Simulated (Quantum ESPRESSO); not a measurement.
Run report: NiO, relaxation of cell and atoms

NiO (2 atoms in the cell), computed with Kohn-Sham DFT of a periodic cell, PBE, PseudoDojo 0.5 SR PBE standard, spin-polarised (Quantum ESPRESSO 7.5).

The structure derives from an entry of the Crystallography Open Database. The run did not end well.

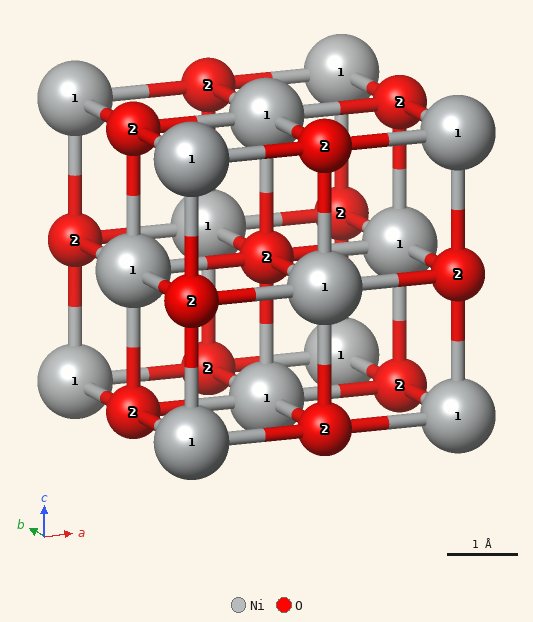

**Figure 1.** The structure (ball-and-stick view of the cell 4 times as large as that of the calculation, set on its symmetry axes, seen slightly off an axis; atoms are numbered from 1 in the order of the input). An atom can appear more than once, as a periodic image. Near neighbours in the periodic cell (some may lie outside the picture): Ni has 6 O at 2.09 Å; O has 6 Ni at 2.09 Å.

What the run reported:

| quantity | value |
| --- | --- |
| outcome | not converged |
| space group (tolerance 0.01 Å) | Fm-3m (225) |
| final volume | 13.45 Å³ |
| final cell | a = 2.669 Å, b = 2.669 Å, c = 2.669 Å, α = 60.00°, β = 60.00°, γ = 60.00° |
| hardware | 1 thread of AMD EPYC (Zen 3), 24 GiB of memory available, shared host |
| wall time | 48 s |
| peak memory | 0.09 GiB |

What went wrong:

Settings noted for this run: ecut_scale set to 0.6. The run did not converge. Its last values aren't those of a finished run. Points of doubt noted for this run: coarse mesh.

Input file:
```python
import numpy as np
from ase.calculators.espresso import Espresso, EspressoProfile
from ase.io import read

atoms = read('NiO.cif')
atoms.set_initial_magnetic_moments([1.0, 0.0])

input_data = {
    'control': {'calculation': 'scf', 'prefix': 'pwscf', 'outdir': './tmp', 'tprnfor': True, 'tstress': True, 'disk_io': 'low'},
    'system': {'ecutwfc': 59.0, 'nbnd': 22, 'occupations': 'fixed', 'nspin': 2, 'tot_magnetization': 2.0},
    'electrons': {'conv_thr': 4e-10, 'electron_maxstep': 120, 'mixing_beta': 0.3},
}
pseudopotentials = {'Ni': 'Ni.upf', 'O': 'O.upf'}
profile = EspressoProfile(command='pw.x', pseudo_dir='pseudo')
dft = Espresso(profile=profile, input_data=input_data, pseudopotentials=pseudopotentials, kpts=(4, 4, 4), koffset=(0, 0, 0))
atoms.calc = dft

from ase.optimize import BFGS
from ase.filters import FrechetCellFilter
done = BFGS(FrechetCellFilter(atoms), trajectory='opt.traj').run(fmax=0.02, steps=30)
print('converged', done)
print('cell (A)', np.round(atoms.cell.cellpar(), 5))
print(f'energy {atoms.get_potential_energy():.8f} eV')
print('forces (eV/A)')
print(np.round(atoms.get_forces(), 6))
print('stress (eV/A^3, Voigt)')
print(np.round(atoms.get_stress(), 8))
```

File NiO.cif:
```
data_NiO
_cell_length_a 2.94991039
_cell_length_b 2.94991039
_cell_length_c 2.94991039
_cell_angle_alpha 60.00000000
_cell_angle_beta 60.00000000
_cell_angle_gamma 60.00000000
_space_group_name_H-M_alt 'P1'
_space_group_name_Hall 'P 1'
_space_group_IT_number 1
loop_
_space_group_symop_operation_xyz
'x,y,z'
loop_
_atom_site_label
_atom_site_type_symbol
_atom_site_symmetry_multiplicity
_atom_site_Wyckoff_symbol
_atom_site_fract_x
_atom_site_fract_y
_atom_site_fract_z
_atom_site_occupancy
Ni1 Ni 1 a 0.0000000000 0.0000000000 0.0000000000 1
O1 O 1 a 0.5000000000 0.5000000000 0.5000000000 1
```

Launched with:
```bash
OMP_NUM_THREADS=1 python run.py
```

Log:
```
Step          Energy          fmax
BFGS:    0    -5008.439221       18.381277
BFGS:    1    -5006.752766       13.017115
AssertionError: ((2, 0), 13)
```

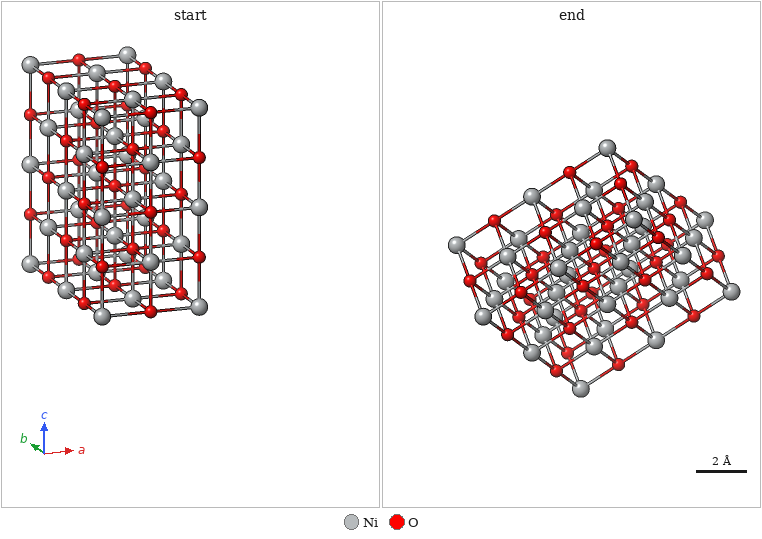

**Figure 2.** Before (left) and after (right) the relaxation, at one scale (ball-and-stick view of the cell 4 times as large as that of the calculation, set on its symmetry axes, repeated 1 × 2 × 2, seen slightly off an axis). The relaxation stopped without meeting its thresholds, so the last structure isn't shown to be converged. After 1 geometry step the energy has risen by 843 meV per atom. All forces vanish by symmetry, so only the cell relaxes. The atoms keep their places relative to the cell (all moves are under 0.005 Å). The drawn cell changes as follows: a = b = c 4.172 → 3.775 Å (−9.5 %); the volume changes by −25.9 %. Distances before and after: Ni1–O2 2.086 → 1.887 Å. The space group stays Fm-3m (No. 225). (Atoms are counted from 1 in the order of the input.)
